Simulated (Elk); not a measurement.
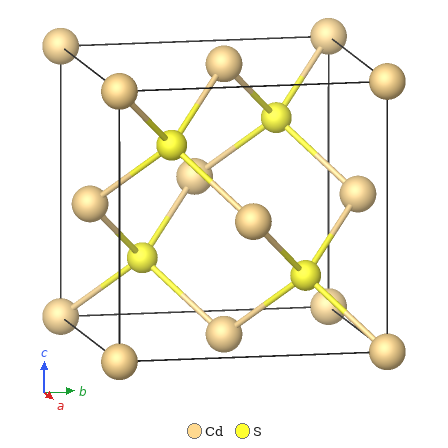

System: CdS, space group F-43m (No. 216). The picture shows the conventional cell.

Starting cell:
```
Cd S
1.0
     0.00000    2.91650    2.91650
     2.91650    0.00000    2.91650
     2.91650    2.91650    0.00000
Cd S
1 1
Direct
  0.00000 0.00000 0.00000
  0.75000 0.75000 0.75000
```

Method: all-electron LAPW DFT, no spin polarisation; energies at scaled volumes of the given cell, shape and fractions fixed, counted from the fit's minimum, third-order Birch-Murnaghan fit (Elk 11.2.3 (patched build)). Level: PBE.

k mesh 8×8×8; occupations Fermi–Dirac; smearing width 0.05 eV; potentials APW+lo converged; program settings rgkmax 10.

Describe the result: the energy against volume. The volume takes the values 23.32, 23.82, 24.31, 24.81, 25.30, 25.80, 26.30 Å³/atom.

A third-order Birch–Murnaghan fit gives V0 = 26.04 Å³/atom, B0 = 53.6 GPa and B′ = 4.5. The energy is 58.28 meV/atom at volume 23.32 Å³/atom and 0.41 meV/atom at 26.30 Å³/atom; the lowest computed point is at volume 25.80 Å³/atom (0.38 meV/atom).

```
volume (Å³/atom)  energy (meV/atom)
           23.32              58.28
           23.82              37.48
           24.31              21.79
           24.81              10.68
           25.30               3.67
           25.80               0.38
           26.30               0.41
```

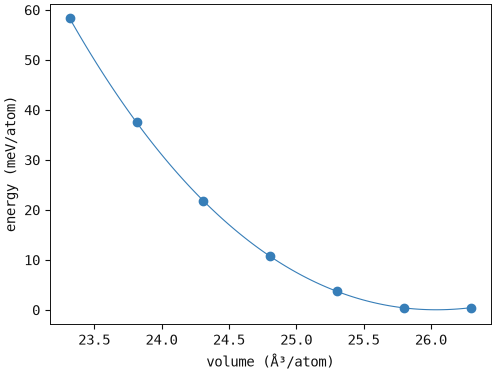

The PBE equation of state behind this (2 atoms in its input) took 9.6 min on 4 threads of Arm Neoverse V2. Launch command: `OMP_NUM_THREADS=4 elk`. The host was shared with other jobs, which can slow a run.
